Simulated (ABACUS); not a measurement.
**Electronic-structure run of PbS**

- system: PbS (Fm-3m, 2 atoms in the cell)
- method: Kohn-Sham DFT of a periodic cell, rSCAN, SG15 ONCV 1.2 PBE, no spin polarisation (ABACUS 3.10.1)

The structure derives from an entry of the Crystallography Open Database. It belongs to a series of runs on one base structure; here: bands on the converged density.

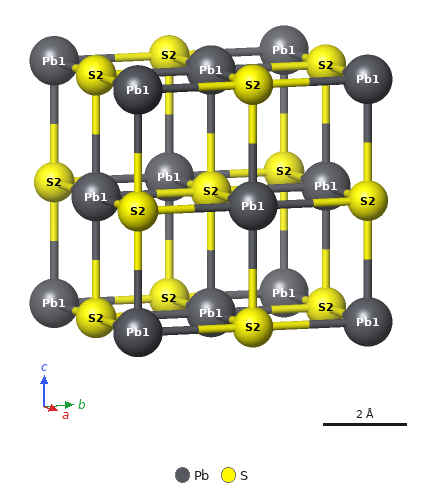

The input geometry (ball-and-stick view of the cell 4 times as large as that of the calculation, set on its symmetry axes, seen slightly off an axis; atoms are numbered from 1 in the order of the input). Near neighbours in the crystal (not all of them lie inside the picture): Pb has 6 S at 2.97 Å; S has 6 Pb at 2.97 Å.

## Summary

```json
{"quantity": "outcome", "value": "converged"}
{"quantity": "space group (tolerance 0.01 Å)", "value": "Fm-3m (225)"}
{"quantity": "electrons treated", "value": "20"}
{"quantity": "Fermi energy of the self-consistent step", "value": "9.210 eV"}
{"quantity": "gap on the band path", "value": "0.74 eV"}
{"quantity": "hardware", "value": "4 threads of Intel Xeon @ 2.90GHz (Ice Lake), 16 GiB of memory available, shared host"}
{"quantity": "wall time", "value": "44 s (CPU time 3 min)"}
{"quantity": "peak memory", "value": "0.48 GiB"}
```

## Remarks

Spin–orbit coupling is left out, which matters for Pb.

## Input
```
INPUT_PARAMETERS
suffix              PbS
calculation         nscf
basis_type          pw
pseudo_dir          ./
symmetry            -1
dft_functional      MGGA_X_RSCAN+MGGA_C_RSCAN
ecutwfc             73.0
pseudo_rcut         10
nspin               1
nbands              20
ks_solver           dav
smearing_method     fd
smearing_sigma      0.00367493
scf_thr             1e-08
scf_nmax            100
mixing_type         broyden
mixing_beta         0.7
mixing_tau          1
init_chg            file
pw_diag_thr         1e-07
out_band            1
kpar                4
```

## File STRU
```
ATOMIC_SPECIES
Pb 207.2000 Pb_ONCV_PBE-1.2.upf
S 32.0600 S_ONCV_PBE-1.2.upf

LATTICE_CONSTANT
1.8897261246

LATTICE_VECTORS
0.0000000000 2.9657500000 2.9657500000
2.9657500000 0.0000000000 2.9657500000
2.9657500000 2.9657500000 0.0000000000

ATOMIC_POSITIONS
Direct

Pb
0.0
1
0.0000000000 0.0000000000 0.0000000000 1 1 1

S
0.0
1
0.5000000000 0.5000000000 0.5000000000 1 1 1
```

## File KPT
```
K_POINTS
12
Line
0.00000000 0.00000000 0.00000000 10 // G
0.50000000 0.00000000 0.50000000 10 // X
0.50000000 0.25000000 0.75000000 10 // W
0.37500000 0.37500000 0.75000000 10 // K
0.00000000 0.00000000 0.00000000 10 // G
0.50000000 0.50000000 0.50000000 10 // L
0.62500000 0.25000000 0.62500000 10 // U
0.50000000 0.25000000 0.75000000 10 // W
0.50000000 0.50000000 0.50000000 10 // L
0.37500000 0.37500000 0.75000000 1 // K
0.62500000 0.25000000 0.62500000 10 // U
0.50000000 0.00000000 0.50000000 1 // X
```

Run as:
```bash
OMP_NUM_THREADS=1 mpirun -np 4 abacus > log
```

## Log
```
ABACUS v3.10.1

               Atomic-orbital Based Ab-initio Computation at UStc

 ------------------------------------------------------------------------------------

 READING GENERAL INFORMATION
                           global_out_dir = OUT.PbS/
                           global_in_card = INPUT
                               pseudo_dir = ./
                              orbital_dir =
                                    DSIZE = 4
                                    GSIZE = 1

 READING UNITCELL INFORMATION
                                    ntype = 2
                  lattice constant (Bohr) = 1.88973
              lattice constant (Angstrom) = 1

 READING ATOM TYPE 1
                               atom label = Pb
                      L=0, number of zeta = 1
                      L=1, number of zeta = 1
                      L=2, number of zeta = 1
             number of atom for this type = 1

 READING ATOM TYPE 2
                               atom label = S
                      L=0, number of zeta = 1
                      L=1, number of zeta = 1
                      L=2, number of zeta = 1
             number of atom for this type = 1

                        TOTAL ATOM NUMBER = 2
DIRECT COORDINATES
    atom                   x                   y                   z     mag                  vx                  vy                  vz
taud_Pb1            0.0000000000        0.0000000000        0.0000000000  0.0000        0.0000000000        0.0000000000        0.0000000000
taud_S1            0.5000000000        0.5000000000        0.5000000000  0.0000        0.0000000000        0.0000000000        0.0000000000

                          Volume (Bohr^3) = 352.071
                             Volume (A^3) = 52.1715

 Lattice vectors: (Cartesian coordinate: in unit of a_0)
                   +0            +2.96575            +2.96575
             +2.96575                  +0            +2.96575
             +2.96575            +2.96575                  +0
 Reciprocal vectors: (Cartesian coordinate: in unit of 2 pi/a_0)
            -0.168591           +0.168591           +0.168591
            +0.168591           -0.168591           +0.168591
            +0.168591           +0.168591           -0.168591
 The esolver type has been set to : ksdft_pw

                PAO radial cut off (Bohr) = 10

 Read in pseudopotential file is Pb_ONCV_PBE-1.2.upf
                     pseudopotential type = NC
          exchange-correlation functional = PBE
                 nonlocal core correction = 0
                        valence electrons = 14
                                     lmax = 3
                           number of zeta = 0
                     number of projectors = 8
                           L of projector = 0
                           L of projector = 0
                           L of projector = 1
                           L of projector = 1
                           L of projector = 2
                           L of projector = 2
                           L of projector = 3
                           L of projector = 3
 XC functional updated to : MGGA_X_RSCAN+MGGA_C_RSCAN
          exchange-correlation functional = MGGA_X_RSCAN+MGGA_C_RSCAN
                PAO radial cut off (Bohr) = 10

 Read in pseudopotential file is S_ONCV_PBE-1.2.upf
                     pseudopotential type = NC
          exchange-correlation functional = PBE
                 nonlocal core correction = 0
                        valence electrons = 6
                                     lmax = 1
                           number of zeta = 0
                     number of projectors = 4
                           L of projector = 0
                           L of projector = 0
                           L of projector = 1
                           L of projector = 1
 XC functional updated to : MGGA_X_RSCAN+MGGA_C_RSCAN
          exchange-correlation functional = MGGA_X_RSCAN+MGGA_C_RSCAN
     initial pseudo atomic orbital number = 0

 SETUP THE ELECTRONS NUMBER
            electron number of element Pb = 14
      total electron number of element Pb = 14
             electron number of element S = 6
       total electron number of element S = 6
            AUTOSET number of electrons:  = 20
                           occupied bands = 10
                                   NBANDS = 20
                                   NLOCAL = 18

%%%%%%%%%%%%%%%%%%%%%%%%%%%%%%%%%%%%%%%%%%%%%%%%%%%%%%%%%%%%%%%%%%%%%%%%%%%%%%%%%%%%%%%%%%%%%%%%%%%%%%%%%%
 Warning: the number of valence electrons in pseudopotential > 4 for Pb: [Xe] 4f14 5d10 6s2 6p2
 Pseudopotentials with additional electrons can yield (more) accurate outcomes, but may be less efficient.
 If you're confident that your chosen pseudopotential is appropriate, you can safely ignore this warning.
%%%%%%%%%%%%%%%%%%%%%%%%%%%%%%%%%%%%%%%%%%%%%%%%%%%%%%%%%%%%%%%%%%%%%%%%%%%%%%%%%%%%%%%%%%%%%%%%%%%%%%%%%%

 SETUP THE PLANE WAVE BASIS
 energy cutoff for charge/potential (unit:Ry) = 292
            fft grid for charge/potential = [ 45, 45, 45 ]
                        fft grid division = [ 1, 1, 1 ]
        big fft grid for charge/potential = [ 45, 45, 45 ]
                                     nbxx = 91125
                                     nrxx = 91125

 SETUP PLANE WAVES FOR CHARGE/POTENTIAL
                    number of plane waves = 29627
                         number of sticks = 1261

 PARALLEL PW FOR CHARGE/POTENTIAL
     PROC   COLUMNS(POT)             PW
        1           1261          29627
 --------------- sum -------------------
        1           1261          29627
                            number of |g| = 312
                                  max |g| = 26.3766
                                  min |g| = 0

----------- Double Check Mixing Parameters Begin ------------
mixing_type: broyden
mixing_beta: 0.7
mixing_gg0: 1
mixing_gg0_min: 0.1
mixing_ndim: 8
----------- Double Check Mixing Parameters End ------------

 SETUP K-POINTS
                                    nspin = 1
                                   nkstot = 102
K-POINTS DIRECT COORDINATES
 KPOINTS    DIRECT_X    DIRECT_Y    DIRECT_Z  WEIGHT
       1  0.00000000  0.00000000  0.00000000  1.0000
       2  0.05000000  0.00000000  0.05000000  1.0000
       3  0.10000000  0.00000000  0.10000000  1.0000
       4  0.15000000  0.00000000  0.15000000  1.0000
       5  0.20000000  0.00000000  0.20000000  1.0000
       6  0.25000000  0.00000000  0.25000000  1.0000
       7  0.30000000  0.00000000  0.30000000  1.0000
       8  0.35000000  0.00000000  0.35000000  1.0000
       9  0.40000000  0.00000000  0.40000000  1.0000
      10  0.45000000  0.00000000  0.45000000  1.0000
      11  0.50000000  0.00000000  0.50000000  1.0000
      12  0.50000000  0.02500000  0.52500000  1.0000
      13  0.50000000  0.05000000  0.55000000  1.0000
      14  0.50000000  0.07500000  0.57500000  1.0000
      15  0.50000000  0.10000000  0.60000000  1.0000
      16  0.50000000  0.12500000  0.62500000  1.0000
      17  0.50000000  0.15000000  0.65000000  1.0000
      18  0.50000000  0.17500000  0.67500000  1.0000
      19  0.50000000  0.20000000  0.70000000  1.0000
      20  0.50000000  0.22500000  0.72500000  1.0000
      21  0.50000000  0.25000000  0.75000000  1.0000
      22  0.48750000  0.26250000  0.75000000  1.0000
      23  0.47500000  0.27500000  0.75000000  1.0000
      24  0.46250000  0.28750000  0.75000000  1.0000
      25  0.45000000  0.30000000  0.75000000  1.0000
      26  0.43750000  0.31250000  0.75000000  1.0000
      27  0.42500000  0.32500000  0.75000000  1.0000
      28  0.41250000  0.33750000  0.75000000  1.0000
      29  0.40000000  0.35000000  0.75000000  1.0000
      30  0.38750000  0.36250000  0.75000000  1.0000
[... 72 further k points ...]

           k-point number in this process = 26
       minimum distributed K point number = 25

[... K-POINTS CARTESIAN COORDINATES: 26 rows ...]

[... K-POINTS DIRECT COORDINATES: 26 rows ...]

 SETUP PLANE WAVES FOR WAVE FUNCTIONS
     energy cutoff for wavefunc (unit:Ry) = 73
              fft grid for wave functions = [ 45, 45, 45 ]
                    number of plane waves = 4621
                         number of sticks = 367

 PARALLEL PW FOR WAVE FUNCTIONS
     PROC   COLUMNS(POT)             PW
        1            367           4621
 --------------- sum -------------------
        1            367           4621

 SETUP NONLOCAL PSEUDOPOTENTIALS IN PLANE WAVE BASIS
 Pb non-local projectors:
 projector 1 L=0
 projector 2 L=0
 projector 3 L=1
 projector 4 L=1
 projector 5 L=2
 projector 6 L=2
 projector 7 L=3
 projector 8 L=3
 S non-local projectors:
 projector 1 L=0
 projector 2 L=0
 projector 3 L=1
 projector 4 L=1
      TOTAL NUMBER OF NONLOCAL PROJECTORS = 40

 Init Non-Local PseudoPotential table :
 Init Non-Local-Pseudopotential done.

                                     npwx = 3727

 -------------------------------------------
 NONSELF-CONSISTENT
 -------------------------------------------
                                 init_chg = file
 try to read charge from file
 Read in the charge density: OUT.PbS//PbS-CHARGE-DENSITY.restart
 try to read kinetic energy density from file
 Read in the kinetic energy density: OUT.PbS//PbS-TAU-DENSITY.restart

 PW ALGORITHM --------------- ION=   1  ELEC=   1--------------------------------
 k(1/102) Iter steps (avg)=12 threshold=1e-07
 k(2/102) Iter steps (avg)=12 threshold=1e-07
 k(3/102) Iter steps (avg)=12 threshold=1e-07
 k(4/102) Iter steps (avg)=13 threshold=1e-07
 k(5/102) Iter steps (avg)=16 threshold=1e-07
 k(6/102) Iter steps (avg)=23 threshold=1e-07
 k(7/102) Iter steps (avg)=19 threshold=1e-07
 k(8/102) Iter steps (avg)=22 threshold=1e-07
 k(9/102) Iter steps (avg)=21 threshold=1e-07
 k(10/102) Iter steps (avg)=19 threshold=1e-07
 k(11/102) Iter steps (avg)=24 threshold=1e-07
 k(12/102) Iter steps (avg)=24 threshold=1e-07
 k(13/102) Iter steps (avg)=21 threshold=1e-07
 k(14/102) Iter steps (avg)=19 threshold=1e-07
 k(15/102) Iter steps (avg)=18 threshold=1e-07
 k(16/102) Iter steps (avg)=19 threshold=1e-07
 k(17/102) Iter steps (avg)=19 threshold=1e-07
 k(18/102) Iter steps (avg)=20 threshold=1e-07
 k(19/102) Iter steps (avg)=19 threshold=1e-07
 k(20/102) Iter steps (avg)=20 threshold=1e-07
 k(21/102) Iter steps (avg)=18 threshold=1e-07
 k(22/102) Iter steps (avg)=18 threshold=1e-07
 k(23/102) Iter steps (avg)=18 threshold=1e-07
 k(24/102) Iter steps (avg)=21 threshold=1e-07
 k(25/102) Iter steps (avg)=21 threshold=1e-07
 k(26/102) Iter steps (avg)=23 threshold=1e-07
[... levels at 26 k points of this process ...]

 Density error is 0.00000000000
                          Error Threshold = 1.00000000000e-07
----------------------------------------------------------
     Energy           Rydberg                 eV
----------------------------------------------------------
 E_KohnSham     -132.9633983711      -1809.0598432906
 E_KS(sigma->0) -132.9633974506      -1809.0598307664
 E_Harris       -132.9633983711      -1809.0598432906
 E_band         -3.5239347546        -47.9455920423
 E_one_elec     -28.5547865305       -388.5078019886
 E_Hartree      24.8259212153        337.7739866273
 E_xc           -18.0048871782       -244.9690574703
 E_Ewald        -111.2296440367      -1513.3569454106
 E_entropy(-TS) -0.0000018410        -0.0000250484
 E_descf        0.0000000000         0.0000000000
 E_exx          0.0000000000         0.0000000000
 E_Fermi        0.6716675289         9.1385055553
----------------------------------------------------------

 charge density convergence is achieved
 final etot is -1809.0598433 eV
 EFERMI = 9.1385055553 eV

 STATE ENERGY(eV) AND OCCUPATIONS    NSPIN == 1
 1/26 kpoint (Cartesian) = 0.0000 0.0000 0.0000 (3719 pws)
       1       -7.75040      0.0196078
       2       -7.75040      0.0196078
       3       -7.75040      0.0196078
       4       -7.73664      0.0196078
       5       -7.73664      0.0196078
       6       -5.30326      0.0196078
       7        2.41178      0.0196078
       8        6.67049      0.0196078
       9        6.67049      0.0196078
      10        6.67049      0.0196078
      11        14.2483    8.11632e-47
      12        14.2483    8.11632e-47
      13        14.2483    8.11632e-47
      14        16.3448    5.00602e-65
      15        16.3448    5.00602e-65
      16        16.3448    5.00602e-65
      17        18.1395    1.29064e-80
      18        18.4908    1.14704e-83
      19        18.8650    6.44995e-87
      20        18.8650    6.44994e-87

 2/26 kpoint (Cartesian) = 0.0000 0.016859 0.0000 (3719 pws)
       1       -7.75109      0.0196078
       2       -7.74885      0.0196078
       3       -7.74885      0.0196078
       4       -7.73892      0.0196078
       5       -7.73594      0.0196078
       6       -5.27360      0.0196078
       7        2.30987      0.0196078
       8        6.63720      0.0196078
       9        6.63720      0.0196078
      10        6.83435      0.0196078
      11        13.7230    2.96772e-42
      12        14.1779    3.31795e-46
      13        14.1779    3.31795e-46
      14        16.0936    7.60954e-63
      15        16.5506    8.16973e-67
      16        16.5506    8.16972e-67
      17        18.4730    1.63783e-83
      18        18.6256    7.74320e-85
      19        18.8940    3.60773e-87
      20        19.3898        0.00000

 3/26 kpoint (Cartesian) = 0.0000 0.033718 0.0000 (3727 pws)
       1       -7.75310      0.0196078
       2       -7.74672      0.0196078
       3       -7.74433      0.0196078
       4       -7.74433      0.0196078
       5       -7.73393      0.0196078
       6       -5.18424      0.0196078
       7        2.05521      0.0196078
       8        6.54081      0.0196078
       9        6.54081      0.0196078
      10        7.24533      0.0196078
      11        12.6590    5.17102e-33
      12        14.0463    4.61361e-45
      13        14.0463    4.61361e-45
      14        15.6046    1.34519e-58
      15        17.0814    2.00179e-71
      16        17.0814    2.00179e-71
      17        18.7571    5.57710e-86
      18        18.9809    6.34510e-88
      19        19.2084        0.00000
      20        20.7493        0.00000

 4/26 kpoint (Cartesian) = 0.0000 0.050577 0.0000 (3691 pws)
       1       -7.76220      0.0196078
       2       -7.75622      0.0196078
       3       -7.73720      0.0196078
       4       -7.73720      0.0196078
       5       -7.73080      0.0196078
       6       -5.03506      0.0196078
       7        1.74264      0.0196078
       8        6.39171      0.0196078
       9        6.39171      0.0196078
      10        7.67852      0.0196078
      11        11.6535    2.80081e-24
      12        13.9601    2.58361e-44
      13        13.9601    2.58361e-44
      14        15.1008    3.19766e-54
      15        17.8102    9.36234e-78
      16        17.8102    9.36233e-78
      17        18.9392    1.46105e-87
      18        19.1254    3.52806e-89
      19        20.1215        0.00000
      20        22.4017        0.00000

 5/26 kpoint (Cartesian) = 0.0000 0.067437 0.0000 (3691 pws)
       1       -7.78684      0.0196078
       2       -7.76016      0.0196078
       3       -7.72808      0.0196078
       4       -7.72808      0.0196078
       5       -7.72685      0.0196078
       6       -4.82891      0.0196078
       7        1.44431      0.0196078
       8        6.20624      0.0196078
       9        6.20624      0.0196078
      10        7.72254      0.0196078
      11        11.1945    2.71949e-20
      12        13.9636    2.41122e-44
      13        13.9636    2.41122e-44
      14        14.6429    3.03381e-50
      15        18.6556    4.24763e-85
      16        18.6556    4.24763e-85
      17        19.1961        0.00000
      18        19.3262        0.00000
      19        21.1492        0.00000
      20        24.1138        0.00000

 6/26 kpoint (Cartesian) = 0.0000 0.084296 0.0000 (3727 pws)
       1       -7.81991      0.0196078
       2       -7.76454      0.0196078
       3       -7.72248      0.0196078
       4       -7.71780      0.0196078
       5       -7.71780      0.0196078
       6       -4.57481      0.0196078
       7        1.20275      0.0196078
       8        6.00446      0.0196078
       9        6.00446      0.0196078
      10        7.11991      0.0196078
      11        11.5365    2.90781e-23
      12        14.0588    3.59276e-45
      13        14.0588    3.59275e-45
      14        14.2486    8.07385e-47
      15        19.5402        0.00000
      16        19.5584        0.00000
      17        19.5584        0.00000
      18        19.5805        0.00000
      19        22.2703        0.00000
      20        25.3359        0.00000

[... levels at 20 further k points ...]

 --------------------------------------------
 !FINAL_ETOT_IS -1809.059843290603 eV
 --------------------------------------------

 Output bands in file: OUT.PbS/BANDS_1.dat
```

## Standard output
```
ABACUS
v3.10.1

               Atomic-orbital Based Ab-initio Computation at UStc

 dft_functional readin is: MGGA_X_RSCAN+MGGA_C_RSCAN
 dft_functional in pseudopot file is: PBE
 Please make sure this is what you need
 dft_functional readin is: MGGA_X_RSCAN+MGGA_C_RSCAN
 dft_functional in pseudopot file is: PBE
 Please make sure this is what you need

%%%%%%%%%%%%%%%%%%%%%%%%%%%%%%%%%%%%%%%%%%%%%%%%%%%%%%%%%%%%%%%%%%%%%%%%%%%%%%%%%%%%%%%%%%%%%%%%%%%%%%%%%
 Warning: the number of valence electrons in pseudopotential > 4 for Pb: [Xe] 4f14 5d10 6s2 6p2
 Pseudopotentials with additional electrons can yield (more) accurate outcomes, but may be less efficient.
 If you're confident that your chosen pseudopotential is appropriate, you can safely ignore this warning.
%%%%%%%%%%%%%%%%%%%%%%%%%%%%%%%%%%%%%%%%%%%%%%%%%%%%%%%%%%%%%%%%%%%%%%%%%%%%%%%%%%%%%%%%%%%%%%%%%%%%%%%%%

 UNIFORM GRID DIM        : 45 * 45 * 45
 UNIFORM GRID DIM(BIG)   : 45 * 45 * 45
func,idMGGA_X_RSCAN 493
func,idMGGA_C_RSCAN 494
 ---------------------------------------------------------
 ---------------------------------------------------------
 SPIN    KPOINTS         PROCESSORS  THREADS
 1       102             4           4
 ---------------------------------------------------------
 Use plane wave basis
 ---------------------------------------------------------
 ELEMENT NATOM       XC
 Pb      1
 S       1
 ---------------------------------------------------------
 Initial plane wave basis and FFT box
 ---------------------------------------------------------
 -------------------------------------------
 NONSELF-CONSISTENT :
 -------------------------------------------
 START CHARGE      : file
 ITER       ETOT/eV          EDIFF/eV         DRHO         DKIN     TIME/s
 DA1     -1.80905984e+03   0.00000000e+00   0.0000e+00   0.0000e+00  43.86
```
